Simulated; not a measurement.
# Geometry relaxation of Zr₉CrO₂₀ (charge +1) (part 5 of 5)

Continued. System: Zr₉CrO₂₀ (defect cell, 30 atoms in the cell, total charge +1). Method: DFT, PBE, plane waves, PAW, spin-polarised; cutoff 50 eV, 2×2×2 k-mesh, Gaussian smearing of 0.01 eV, collinear spins. The structure derives from a Materials Project entry. Some settings of this run were made unusual or wrong on purpose.

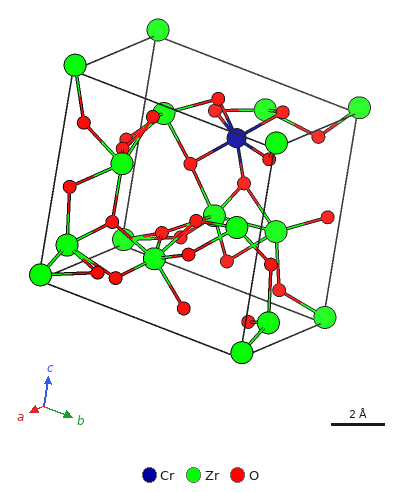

**Figure 1.** The geometry at step 17 of the log (ball-and-stick view of the cell of the calculation, seen slightly off an axis).

Trajectory as extended XYZ, continued:
```
30
Lattice="-6.0468 -2.0156 5.3802 -2.0156 6.0468 -5.3802 2.0156 -6.0468 -5.3802" Properties=species:S:1:pos:R:3:forces:R:3 step=16 energy=-48394.60182 accepted=F
Cr   -2.0156   -2.0156   -5.3802    0.0000   0.0000   0.0000
Zr    0.0617   -0.1284   -0.1894    0.0092   0.0171   0.0106
Zr   -2.1440    1.9539   -5.1908    0.0171  -0.0092  -0.0106
Zr   -4.0929   -3.9028   -0.1894   -0.0092  -0.0171   0.0106
Zr   -3.9028    0.0617    0.1894   -0.0171   0.0092  -0.0106
Zr   -4.2276   -2.1904    3.2109    0.0369   0.0197   0.0177
Zr   -2.1904    0.1964   -3.2109    0.0197  -0.0369  -0.0177
Zr   -1.8408   -4.2276   -3.2109   -0.0197   0.0369  -0.0177
Zr    0.1964   -1.8408   -7.5496   -0.0369  -0.0197   0.0177
Zr   -6.0468    0.0000   -2.6901    0.0000   0.0000   0.0000
O    -4.0312    4.0312   -2.1069    0.0000   0.0000   0.0464
O    -0.2699    0.8095   -2.1948   -0.0020   0.0124  -0.0076
O    -0.0535   -3.5701   -1.9410    0.0079  -0.0131  -0.0087
O    -3.7613   -4.8407   -2.1948    0.0020  -0.0124  -0.0076
O    -3.9777   -0.4611   -1.9410   -0.0079   0.0131  -0.0087
O    -5.5857    2.0691   -3.4392   -0.0131  -0.0079   0.0087
O    -2.0156   -2.0156   -3.2733    0.0000   0.0000  -0.0464
O    -2.8251   -6.3166   -3.1854   -0.0124  -0.0020   0.0076
O    -1.2061    2.2854   -3.1854    0.0124   0.0020   0.0076
O    -6.5079   -2.0691   -3.4392    0.0131   0.0079   0.0087
O    -3.9548   -1.1728   -5.6314    0.0091  -0.0041  -0.0057
O    -2.0122   -0.1841   -1.0780    0.0392   0.0765   0.0023
O    -2.0190   -3.8471   -1.0780   -0.0392  -0.0765   0.0023
O    -0.0764   -2.8584   -5.6314   -0.0091   0.0041  -0.0057
O    -6.0468    0.0000   -0.4825    0.0000   0.0000  -0.0133
O    -3.8471   -2.0122    1.0780   -0.0765   0.0392  -0.0023
O    -1.1728   -0.0764   -5.1290   -0.0041  -0.0091   0.0057
O    -2.8584   -3.9548   -5.1290    0.0041   0.0091   0.0057
O    -2.1997    4.0278   -4.3022    0.0765  -0.0392  -0.0023
O    -4.0312   -6.0468    0.4825    0.0000   0.0000   0.0133
30
Lattice="-6.0468 -2.0156 5.3802 -2.0156 6.0468 -5.3802 2.0156 -6.0468 -5.3802" Properties=species:S:1:pos:R:3:forces:R:3 step=17 energy=-48394.60343
Cr   -2.0156   -2.0156   -5.3802    0.0000   0.0000   0.0000
Zr    0.0621   -0.1279   -0.1885   -0.0136  -0.0072   0.0070
Zr   -2.1435    1.9535   -5.1917   -0.0072   0.0136  -0.0070
Zr   -4.0933   -3.9033   -0.1885    0.0136   0.0072   0.0070
Zr   -3.9033    0.0621    0.1885    0.0072  -0.0136  -0.0070
Zr   -4.2269   -2.1890    3.2126    0.0176  -0.0049  -0.0134
Zr   -2.1890    0.1957   -3.2126   -0.0049  -0.0176   0.0134
Zr   -1.8422   -4.2269   -3.2126    0.0049   0.0176   0.0134
Zr    0.1957   -1.8422   -7.5479   -0.0176   0.0049  -0.0134
Zr   -6.0468    0.0000   -2.6901    0.0000   0.0000   0.0000
O    -4.0312    4.0312   -2.1062    0.0000   0.0000   0.0130
O    -0.2699    0.8102   -2.1944   -0.0084   0.0080   0.0017
O    -0.0546   -3.5712   -1.9422    0.0067  -0.0038   0.0026
O    -3.7613   -4.8414   -2.1944    0.0084  -0.0080   0.0017
O    -3.9766   -0.4600   -1.9422   -0.0067   0.0038   0.0026
O    -5.5868    2.0702   -3.4380   -0.0038  -0.0067  -0.0026
O    -2.0156   -2.0156   -3.2740    0.0000   0.0000  -0.0130
O    -2.8258   -6.3167   -3.1858   -0.0080  -0.0084  -0.0017
O    -1.2054    2.2855   -3.1858    0.0080   0.0084  -0.0017
O    -6.5068   -2.0702   -3.4380    0.0038   0.0067  -0.0026
O    -3.9545   -1.1726   -5.6292    0.0027   0.0024   0.0050
O    -2.0112   -0.1758   -1.0777    0.0006  -0.0014   0.0031
O    -2.0200   -3.8554   -1.0777   -0.0006   0.0014   0.0031
O    -0.0767   -2.8586   -5.6292   -0.0027  -0.0024   0.0050
O    -6.0468    0.0000   -0.4830    0.0000   0.0000  -0.0025
O    -3.8554   -2.0112    1.0777    0.0014   0.0006  -0.0031
O    -1.1726   -0.0767   -5.1312    0.0024  -0.0027  -0.0050
O    -2.8586   -3.9545   -5.1312   -0.0024   0.0027  -0.0050
O    -2.1914    4.0268   -4.3025   -0.0014  -0.0006  -0.0031
O    -4.0312   -6.0468    0.4830    0.0000   0.0000   0.0025
```

The run behind this (30 atoms in its input) took 50 s of wall time on 4 threads of Arm Neoverse V1, with a peak memory of 0.49 GiB. Launch command: `dft run input.yaml --threads 4 --pin off --max-ram 10240MiB --backend cpu --events-out ev --progress --plain --runs-dir out`. The host was shared, and the program was a development build.
